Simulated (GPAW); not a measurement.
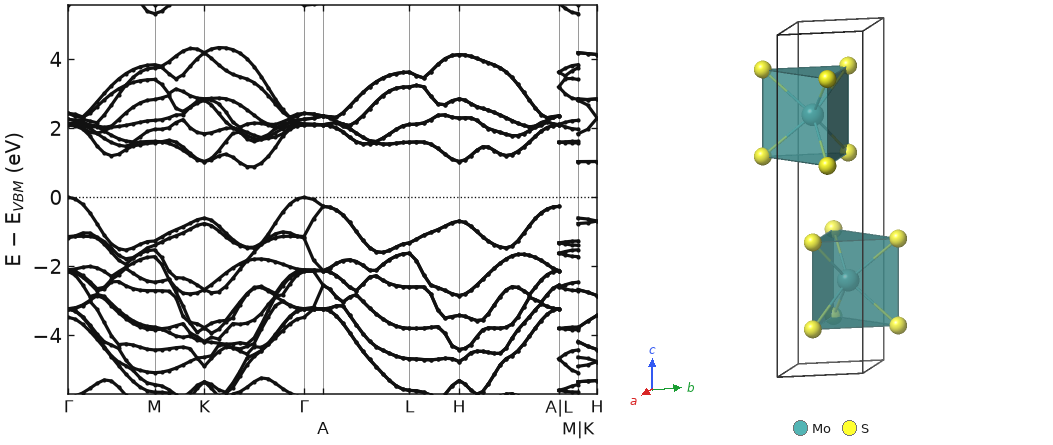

Band structure, beside the structure. Energies are counted from the top of the valence band.

The GPAW input:

run.py:
```python
from ase.dft.bandgap import bandgap
from ase.io import read, write
from ase.units import GPa
from gpaw import GPAW, PW, setup_paths

setup_paths.insert(0, '.')

atoms = read('MoS2.cif')

calc = GPAW(mode=PW(600),
            xc='PBE',
            kpts={'size': (6, 6, 2), 'gamma': True},
            occupations={'name': 'fermi-dirac', 'width': 0.05},
            nbands=46,
            convergence={'density': 1e-05, 'energy': 1e-05},
            maxiter=150,
            txt='gpaw.txt')
atoms.calc = calc
energy = atoms.get_potential_energy()
forces = atoms.get_forces()
stress = atoms.get_stress()
calc.write('gs.gpw')
write('result.traj', atoms)
print(f'Energy: {energy:.6f} eV')
print('Forces (eV/A):')
print(forces.round(4))
print('Stress (GPa):', (stress / GPa).round(3))
print('Fermi level:', round(calc.get_fermi_level(), 4), 'eV')
print(f'Gap: {bandgap(calc)[0]:.4f} eV, direct: {bandgap(calc, direct=True)[0]:.4f} eV')

path = atoms.cell.bandpath('GMKGALHA,LM,KH', npoints=80, eps=1e-4)
bs_calc = calc.fixed_density(kpts=path, symmetry='off', nbands=69,
                             convergence={'bands': 'CBM+6.0', 'eigenstates': 1e-6}, txt='bands.txt')
bs = bs_calc.band_structure()
bs.write('bs.json')
print(f'Gap on the path: {bandgap(bs_calc)[0]:.4f} eV')
```

MoS2.cif:
```cif
data_MoS2
_cell_length_a 3.16900000
_cell_length_b 3.16900000
_cell_length_c 12.32400000
_cell_angle_alpha 90.00000000
_cell_angle_beta 90.00000000
_cell_angle_gamma 120.00000000
_space_group_name_H-M_alt 'P6_3/mmc'
_space_group_name_Hall '-P 6c 2c'
_space_group_IT_number 194
loop_
_space_group_symop_operation_xyz
'x,y,z'
'-x,-y,-z'
'x-y,x,z+1/2'
'-x+y,-x,-z+1/2'
'-y,x-y,z'
'y,-x+y,-z'
'-x,-y,z+1/2'
'x,y,-z+1/2'
'-x+y,-x,z'
'x-y,x,-z'
'y,-x+y,z+1/2'
'-y,x-y,-z+1/2'
'-y,-x,-z+1/2'
'y,x,z+1/2'
'-x,-x+y,-z'
'x,x-y,z'
'-x+y,y,-z+1/2'
'x-y,-y,z+1/2'
'y,x,-z'
'-y,-x,z'
'x,x-y,-z+1/2'
'-x,-x+y,z+1/2'
'x-y,-y,-z'
'-x+y,y,z'
loop_
_atom_site_label
_atom_site_type_symbol
_atom_site_symmetry_multiplicity
_atom_site_Wyckoff_symbol
_atom_site_fract_x
_atom_site_fract_y
_atom_site_fract_z
_atom_site_occupancy
Mo1 Mo 2 c 0.6666666667 0.3333333333 0.7500000000 1
S1 S 4 f 0.6666666667 0.3333333333 0.3770000000 1
```

System: MoS₂, space group P6_3/mmc (No. 194), 6 atoms in the cell.

Computed with GPAW: PBE, PAW data sets generated in the run's folder for this functional, no spin polarisation, no spin-orbit coupling, 6×6×2 k mesh, 600 eV cutoff.

### Is there a gap? Give its size, its kind and where the band edges lie.

The bands leave a gap. The gap along this path is 0.88 eV and indirect, from the valence-band top at Γ to the conduction-band bottom between K and Γ; the smallest direct gap is 1.64 eV, at K.

### What are the direct gaps at Γ, A and H?

The direct gaps are 2.09 eV at Γ, 2.37 eV at A and 1.73 eV at H.

### How much do the top valence band and the lowest conduction band disperse along the path?

The top valence band spans 1.6 eV and the lowest conduction band 1.2 eV.

The k mesh is coarse. Spin-orbit coupling is left out, which matters for Mo. LDA, GGA and most meta-GGA functionals understate gaps.

The PBE band structure behind this (6 atoms in its input) needed 4.6 min of wall time on one thread of Arm Neoverse V1. The host was shared with other jobs, which can slow a run.
